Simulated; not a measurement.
**Run report: ZnGaAsSe, geometry relaxation (part 2 of 2)**

Continued. System: ZnGaAsSe (interface cell, 12 atoms in the cell). Method: DFT PBEsol, scalar-relativistic, plane waves, PAW, no spin polarisation; cutoff 420 eV, 9×9×2 k-mesh, Gaussian smearing of 0.02 eV. The structure derives from an entry of the Crystallography Open Database. It belongs to a series of runs on one base structure; here: coherent stack.

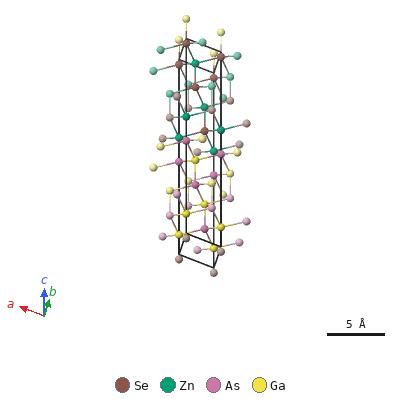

Figure 1. The geometry at step 3 of the log (ball-and-stick view of the reduced cell, seen at an oblique angle; neighbours outside the cell are drawn fainter).

Output, continued:
```
  k-point 0: bands = ["-40.3961", "-40.3848", "-40.3848", "-40.3599", "-40.3599", "-39.9240", "-39.9156", "-39.9156", "-39.9008", "-39.9008", "-39.5044", "-39.4955", "-39.4955", "-39.4794", "-39.4794", "-27.7011", "-27.7011", "-27.6831", "-27.6800", "-27.6800", "-27.2930", "-27.2930", "-27.2754", "-27.2722", "-27.2722", "-26.8416", "-26.8416", "-26.8116", "-26.8114", "-26.8114", "-7.5752", "-7.4381", "-7.4381", "-7.3792", "-7.3792", "-7.0499", "-6.9776", "-6.9776", "-6.9161", "-6.9161", "-6.6296", "-6.5591", "-6.5591", "-6.4979", "-6.4979", "-6.4830", "-5.9769", "-5.4637", "-4.7733", "-4.1254", "-3.3890", "0.1532", "0.1532", "0.1939", "0.4478", "0.4478", "0.6214", "0.6214", "0.6398", "0.8873", "0.8873", "1.0434", "1.0434", "1.0881", "1.3218", "1.3218", "1.3301", "2.6518", "2.7554", "5.0606", "5.1194", "5.9277", "5.9277", "6.5208", "6.5208", "6.7758", "6.7759", "7.0795", "7.0795", "7.2845", "7.2846", "7.4752", "7.8964", "7.8964", "8.2868", "8.6344", "9.1899", "9.5098", "9.6941", "10.0822", "11.6196", "11.6610", "11.6611", "12.2123", "12.2123", "12.5799", "12.6559", "12.6560", "12.8569", "12.8570", "13.0361"]
  k-point 1: bands = ["-40.3961", "-40.3848", "-40.3848", "-40.3599", "-40.3599", "-39.9239", "-39.9156", "-39.9156", "-39.9008", "-39.9008", "-39.5044", "-39.4955", "-39.4955", "-39.4794", "-39.4794", "-27.7011", "-27.7011", "-27.6831", "-27.6800", "-27.6800", "-27.2930", "-27.2930", "-27.2754", "-27.2722", "-27.2722", "-26.8416", "-26.8416", "-26.8116", "-26.8114", "-26.8114", "-7.5752", "-7.4381", "-7.4381", "-7.3792", "-7.3792", "-7.0499", "-6.9776", "-6.9776", "-6.9161", "-6.9161", "-6.6296", "-6.5591", "-6.5591", "-6.4979", "-6.4979", "-6.4829", "-5.9774", "-5.4623", "-4.7760", "-4.1222", "-3.3905", "0.1532", "0.1532", "0.1941", "0.4478", "0.4478", "0.6214", "0.6214", "0.6352", "0.8873", "0.8873", "1.0144", "1.0434", "1.0434", "1.3218", "1.3218", "1.5981", "2.0148", "3.7543", "3.8727", "5.9279", "5.9279", "6.2278", "6.5159", "6.5159", "6.6851", "6.7952", "6.7953", "7.0461", "7.0461", "7.3065", "7.3065", "7.8931", "7.8931", "8.5860", "8.9797", "9.1116", "9.3039", "9.6652", "10.0614", "11.5495", "11.6673", "11.6674", "12.2090", "12.2091", "12.5384", "12.6284", "12.6285", "12.8766", "12.8766", "13.3776"]
  k-point 2: bands = ["-40.3961", "-40.3848", "-40.3848", "-40.3599", "-40.3599", "-39.9239", "-39.9156", "-39.9156", "-39.9008", "-39.9008", "-39.5043", "-39.4955", "-39.4955", "-39.4794", "-39.4794", "-27.7011", "-27.7010", "-27.6830", "-27.6800", "-27.6800", "-27.2930", "-27.2928", "-27.2753", "-27.2722", "-27.2722", "-26.8416", "-26.8414", "-26.8115", "-26.8114", "-26.8114", "-7.5700", "-7.4471", "-7.4354", "-7.3807", "-7.3781", "-7.0483", "-6.9826", "-6.9747", "-6.9177", "-6.9153", "-6.6279", "-6.5637", "-6.5562", "-6.4995", "-6.4971", "-6.4135", "-5.9155", "-5.4086", "-4.6538", "-4.0087", "-3.2822", "0.1563", "0.1684", "0.2085", "0.4331", "0.4502", "0.6233", "0.6344", "0.6646", "0.8724", "0.8901", "1.0433", "1.0557", "1.0849", "1.3128", "1.3221", "1.4782", "2.3494", "3.1644", "4.3559", "5.2107", "5.3893", "5.7356", "5.7627", "5.9631", "6.1893", "6.3301", "6.3385", "6.5724", "6.8924", "6.9426", "7.1123", "7.4419", "7.7138", "9.2033", "9.5065", "10.0086", "10.1971", "10.3739", "10.6730", "11.1713", "11.7615", "11.9641", "12.0555", "12.3536", "12.5310", "12.5808", "12.7207", "13.1033", "13.1259", "13.1771"]
  k-point 49: bands = ["-40.3959", "-40.3849", "-40.3848", "-40.3599", "-40.3596", "-39.9238", "-39.9157", "-39.9156", "-39.9008", "-39.9005", "-39.5042", "-39.4956", "-39.4955", "-39.4794", "-39.4791", "-27.7013", "-27.6997", "-27.6823", "-27.6804", "-27.6799", "-27.2931", "-27.2916", "-27.2746", "-27.2726", "-27.2721", "-26.8417", "-26.8401", "-26.8119", "-26.8114", "-26.8108", "-7.5408", "-7.4985", "-7.4225", "-7.3915", "-7.3629", "-7.0678", "-6.9870", "-6.9593", "-6.9277", "-6.9027", "-6.6444", "-6.5688", "-6.5410", "-6.5093", "-6.4844", "-5.8173", "-5.4244", "-4.9828", "-3.3181", "-2.8180", "-2.3055", "0.2008", "0.2646", "0.3316", "0.4255", "0.4899", "0.7095", "0.7194", "0.7647", "0.8728", "0.9318", "0.9906", "1.1386", "1.1414", "1.1930", "1.3260", "1.3510", "1.3964", "1.7742", "1.9561", "2.3262", "2.8376", "3.8265", "4.5181", "4.6768", "4.9266", "5.2428", "5.2657", "5.4647", "5.5074", "5.8776", "6.1538", "6.6657", "6.7082", "9.0090", "9.2653", "9.7728", "9.9406", "10.2067", "10.4170", "10.5924", "10.9933", "11.9397", "12.3732", "12.6339", "12.8080", "13.2204", "13.6348", "13.9262", "14.4795", "14.9236"]
--- Relaxed structure (4 steps of the walk, 4 accepted, 1 SCFs on fresh bases) ---
  F+E_penalty+E_count = -51789.74954058 eV   max|allowed force component| = 4.709e-3 eV/Å   (the final SCF, on the basis selected at the relaxed cell)
  cell:  # Å, volume = 269.8223 Å³
    - [3.9832742419378513, 2.977988637691634e-11, -7.3949322994579e-6]
    - [-1.9916371209931354, 3.4496166837444036, 7.394922997196131e-6]
    - [11.950044480777201, -6.899361397636294, 19.636589339080096]
  atoms:
    - { symbol: Se, position: [0.9498786511602745, 0.05012134883972539, 0.025053339257049483] }
    - { symbol: Zn, position: [0.196056279377292, -0.1960562793772919, 0.06863140903451524] }
    - { symbol: Se, position: [0.9515655349160257, 0.04843446508397442, 0.1908757326767223] }
    - { symbol: Zn, position: [0.1974762087854004, -0.19747620878540056, 0.23458738629260312] }
    - { symbol: Se, position: [0.9530593860276984, 0.04694061397230165, 0.3567973797662717] }
    - { symbol: Zn, position: [0.19744549786885124, -0.19744549786885157, 0.40127140812212936] }
    - { symbol: As, position: [0.9509369017545171, 0.04906309824548294, 0.5245289202156714] }
    - { symbol: Ga, position: [0.20303857994421803, -0.2030385799442178, 0.565144888874596] }
    - { symbol: As, position: [0.9498954271876561, 0.050104572812343706, 0.6917178127985073] }
    - { symbol: Ga, position: [0.2020194976818559, -0.20201949768185523, 0.7323225091104797] }
    - { symbol: As, position: [0.948559907663487, 0.051440092336512366, 0.8590507628057134] }
    - { symbol: Ga, position: [0.20190984683272362, -0.20190984683272295, 0.8990425354457405] }
--- Löwdin populations: 12 sites ---
  site symbol       q [e]
     0     Se     16.7156
     1     Zn     10.7704
     2     Se     17.0274
     3     Zn     10.7667
     4     Se     17.0256
     5     Zn     10.7739
     6     As     15.3092
     7     Ga     12.9648
     8     As     15.0033
     9     Ga     12.9626
    10     As     15.0132
    11     Ga     12.9235
  spilling = 0.004427 (of n_electrons = 168.000000)
```

File populations.tsv:
```
# site	symbol	l	j	q
# orbitals = lowdin
# n_electrons = 168.000000
# spilling = 0.004427
0	Se	0_4S	-	1.807590
0	Se	1_4P	-	4.908148
0	Se	2_3D	-	9.999858
1	Zn	0_4S	-	0.792968
1	Zn	2_3D	-	9.977420
2	Se	0_4S	-	1.887030
2	Se	1_4P	-	5.140528
2	Se	2_3D	-	9.999873
3	Zn	0_4S	-	0.787928
3	Zn	2_3D	-	9.978806
4	Se	0_4S	-	1.889314
4	Se	1_4P	-	5.136455
4	Se	2_3D	-	9.999868
5	Zn	0_4S	-	0.799483
5	Zn	2_3D	-	9.974408
6	As	0_4S	-	1.528084
6	As	1_4P	-	3.783695
6	As	2_3D	-	9.997419
7	Ga	0_4S	-	1.123382
7	Ga	1_4P	-	1.854370
7	Ga	2_3D	-	9.987077
8	As	0_4S	-	1.468177
8	As	1_4P	-	3.538297
8	As	2_3D	-	9.996867
9	Ga	0_4S	-	1.128814
9	Ga	1_4P	-	1.847222
9	Ga	2_3D	-	9.986561
10	As	0_4S	-	1.467639
10	As	1_4P	-	3.548719
10	As	2_3D	-	9.996826
11	Ga	0_4S	-	1.133197
11	Ga	1_4P	-	1.802287
11	Ga	2_3D	-	9.988005
```

Trajectory as extended XYZ (Å, eV, eV/Å), 5 frames, from step=1 to step=5:
```
12
Lattice="3.9833 0.0000 0.0000 -1.9916 3.4496 0.0000 11.9501 -6.8994 19.5787" Properties=species:S:1:pos:R:3:forces:R:3 step=1 energy=-51789.71050 pressure_GPa=0.39
Se    3.9833    0.0000    0.5000   -0.0001   0.0001   0.0615
Zn    1.9916   -1.1499    1.3131    0.0001   0.0000   0.3346
Se    5.9749   -1.1499    3.7523   -0.0001   0.0001  -0.3296
Zn    3.9833   -2.2997    4.5654    0.0001   0.0000   0.3263
Se    7.9665   -2.2997    7.0047   -0.0001   0.0000  -0.3957
Zn    5.9749   -3.4496    7.8177    0.0001   0.0000   0.3052
As    9.9582   -3.4496   10.2621    0.0003  -0.0002   0.0343
Ga    7.9666   -4.5995   11.0865   -0.0003   0.0002  -0.3364
As   11.9499   -4.5996   13.5360    0.0003  -0.0002   0.3287
Ga    9.9583   -5.7494   14.3604   -0.0003   0.0002  -0.3427
As   13.9417   -5.7495   16.8099    0.0003  -0.0002   0.4032
Ga   11.9501   -6.8994   17.6343   -0.0003   0.0001  -0.3894
12
Lattice="3.9833 0.0000 -0.0000 -1.9916 3.4496 0.0000 11.9500 -6.8994 19.6046" Properties=species:S:1:pos:R:3:forces:R:3 step=2 energy=-51789.74655 pressure_GPa=0.32
Se    3.9832    0.0000    0.4889    0.0000   0.0000   0.0008
Zn    1.9916   -1.1498    1.3323    0.0000   0.0000   0.1066
Se    5.9749   -1.1498    3.7462    0.0000   0.0000  -0.1138
Zn    3.9832   -2.2997    4.5886    0.0000   0.0000   0.1183
Se    7.9665   -2.2997    7.0029    0.0000   0.0000  -0.1226
Zn    5.9749   -3.4496    7.8609    0.0000   0.0000   0.0961
As    9.9583   -3.4497   10.2920    0.0001   0.0000  -0.0657
Ga    7.9666   -4.5995   11.0872   -0.0001   0.0000  -0.0413
As   11.9500   -4.5996   13.5641    0.0001   0.0000   0.0439
Ga    9.9584   -5.7495   14.3610   -0.0001   0.0000  -0.0506
As   13.9416   -5.7495   16.8397    0.0001   0.0000   0.0445
Ga   11.9500   -6.8993   17.6228   -0.0001   0.0000  -0.0165
12
Lattice="3.9833 0.0000 -0.0000 -1.9916 3.4496 0.0000 11.9500 -6.8994 19.6397" Properties=species:S:1:pos:R:3:forces:R:3 step=3 energy=-51789.74923 pressure_GPa=0.21
Se    3.9832    0.0000    0.4970    0.0000   0.0000  -0.0225
Zn    1.9916   -1.1498    1.3509    0.0000   0.0000  -0.0034
Se    5.9749   -1.1498    3.7500    0.0000   0.0000   0.0014
Zn    3.9832   -2.2997    4.6060    0.0000   0.0000  -0.0005
Se    7.9665   -2.2997    7.0046    0.0000   0.0000   0.0047
Zn    5.9749   -3.4496    7.8768    0.0000   0.0000   0.0111
As    9.9583   -3.4497   10.2985    0.0000   0.0000  -0.0031
Ga    7.9666   -4.5995   11.0967    0.0000   0.0000   0.0100
As   11.9500   -4.5996   13.5842    0.0000   0.0000  -0.0053
Ga    9.9583   -5.7495   14.3830    0.0000   0.0000   0.0053
As   13.9416   -5.7495   16.8736    0.0000   0.0000  -0.0073
Ga   11.9500   -6.8993   17.6599    0.0000   0.0000   0.0094
12
Lattice="3.9833 0.0000 -0.0000 -1.9916 3.4496 0.0000 11.9500 -6.8994 19.6366" Properties=species:S:1:pos:R:3:forces:R:3 step=4 energy=-51789.74933 pressure_GPa=0.22
Se    3.9832    0.0000    0.4920    0.0000   0.0000  -0.0012
Zn    1.9916   -1.1498    1.3477    0.0000   0.0000   0.0020
Se    5.9749   -1.1498    3.7481    0.0000   0.0000  -0.0006
Zn    3.9832   -2.2997    4.6065    0.0000   0.0000   0.0003
Se    7.9666   -2.2997    7.0063    0.0000   0.0000  -0.0033
Zn    5.9749   -3.4496    7.8796    0.0000   0.0000   0.0002
As    9.9583   -3.4497   10.3000    0.0000   0.0000  -0.0019
Ga    7.9666   -4.5995   11.0975    0.0000   0.0000   0.0035
As   11.9500   -4.5996   13.5830    0.0000   0.0000  -0.0042
Ga    9.9583   -5.7494   14.3803    0.0000   0.0000   0.0040
As   13.9416   -5.7495   16.8688    0.0000   0.0000  -0.0036
Ga   11.9500   -6.8993   17.6541    0.0000   0.0000   0.0047
12
Lattice="3.9833 0.0000 -0.0000 -1.9916 3.4496 0.0000 11.9500 -6.8994 19.6366" Properties=species:S:1:pos:R:3:forces:R:3 step=5 energy=-51789.74954 pressure_GPa=0.22
Se    3.9832    0.0000    0.4920    0.0000   0.0000  -0.0012
Zn    1.9916   -1.1498    1.3477    0.0000   0.0000   0.0020
Se    5.9749   -1.1498    3.7481    0.0000   0.0000  -0.0006
Zn    3.9832   -2.2997    4.6065    0.0000   0.0000   0.0003
Se    7.9666   -2.2997    7.0063    0.0000   0.0000  -0.0032
Zn    5.9749   -3.4496    7.8796    0.0000   0.0000   0.0002
As    9.9583   -3.4497   10.3000    0.0000   0.0000  -0.0019
Ga    7.9666   -4.5995   11.0975    0.0000   0.0000   0.0035
As   11.9500   -4.5996   13.5830    0.0000   0.0000  -0.0042
Ga    9.9583   -5.7494   14.3803    0.0000   0.0000   0.0040
As   13.9416   -5.7495   16.8688    0.0000   0.0000  -0.0036
Ga   11.9500   -6.8993   17.6541    0.0000   0.0000   0.0047
```

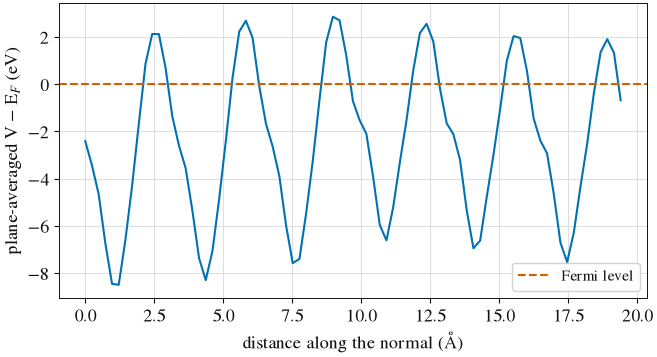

Figure 2. Plane average of the electrostatic potential energy of an electron across the cell, from the Fermi level.

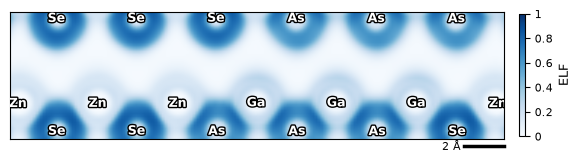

Figure 3. Electron localisation function on the (110) plane of the calculation cell. Atoms in the plane: Se, Zn, As and Ga. Zn–Se (2.40 Å): the ELF is about 0.60 at the midpoint. Zn–As (2.42 Å): the ELF peaks at about 0.75 between the atoms, which marks a shared electron pair. Ga–Se (2.47 Å): the ELF is about 0.70 at the midpoint. Zn–Se (2.45 Å): the ELF is about 0.60 at the midpoint. The plotted fields are those of the smooth pseudo-waves, so they aren't physical inside the PAW spheres.

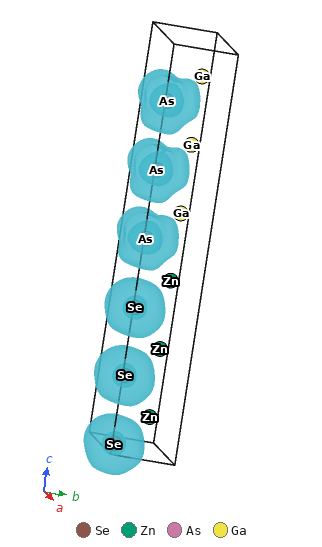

Figure 4. Isosurface of the ELF at 0.6 (cyan), seen slightly off an axis. Only the valence region is drawn (cores and ρ < 0.01 e/Å³ removed). Sticks mark near contacts. The outline is the calculation cell. Profiles from the grid: Zn–Se (2.40 Å): the ELF is about 0.60 at the midpoint. Zn–As (2.42 Å): the ELF peaks at about 0.75 between the atoms, which marks localised, shared-pair bonding.

The run was set up as follows.

The input:
```yaml
crystal:
  lattice:
    - [3.9832742419, 0.0, 0.0]
    - [-1.991637121, 3.4496166838, 0.0]
    - [11.9500808284, -6.8993823831, 19.5786507469]
  atoms:
    - { symbol: Se, position: [0.9489228542, 0.0510771458, 0.0255380213] }
    - { symbol: Zn, position: [0.1991963258, -0.1991963258, 0.0670670552] }
    - { symbol: Se, position: [0.9500167408, 0.0499832592, 0.1916541568] }
    - { symbol: Zn, position: [0.2002902124, -0.2002902124, 0.2331831906] }
    - { symbol: Se, position: [0.9511106274, 0.0488893726, 0.3577702922] }
    - { symbol: Zn, position: [0.201384099, -0.201384099, 0.3992993261] }
    - { symbol: As, position: [0.9516884055, 0.0483115945, 0.5241462282] }
    - { symbol: Ga, position: [0.2008063209, -0.2008063209, 0.5662567234] }
    - { symbol: As, position: [0.9505945189, 0.0494054811, 0.6913634261] }
    - { symbol: Ga, position: [0.1997124343, -0.1997124343, 0.7334739213] }
    - { symbol: As, position: [0.9495006323, 0.0504993677, 0.858580624] }
    - { symbol: Ga, position: [0.1986185477, -0.1986185477, 0.9006911192] }
basis:
  ecutwfc: 420
kpoints:
  mp_grid: { grid: [9, 9, 2] }
hamiltonian:
  xc: pbesol
scf:
  occupations: { method: gaussian, width: 0.02 }
output:
  forces: true
  stress: true
  eigenvalues: true
  populations: true
  write_density: true
  write_potential: true
  elf: true
  volumetric_format: npy
relax:
  adjacent_minimum: "off"
  f_tol: 0.02
  max_steps: 70
  cell: { fix: [a, b, gamma], stress_tol: 0.15 }
```

Launch command:
```bash
dft run input.yaml --threads 2 --pin off --max-ram 5120MiB --backend cpu --events-out ev --progress --plain --runs-dir out
```

Results in brief:

```csv
quantity,value
outcome,converged
electrons treated,168
free energy,−51789.7495 eV
Fermi energy,8.092 eV
gap on the k-point mesh,0.39 eV
final volume,269.82 Å³
largest force (length of the vector) at the end,0.005 eV/Å
hardware,"2 threads of Intel Xeon @ 2.70GHz, 189 GiB of memory available, shared host"
wall time,8.6 min (CPU time 17 min)
peak memory,1.4 GiB
```
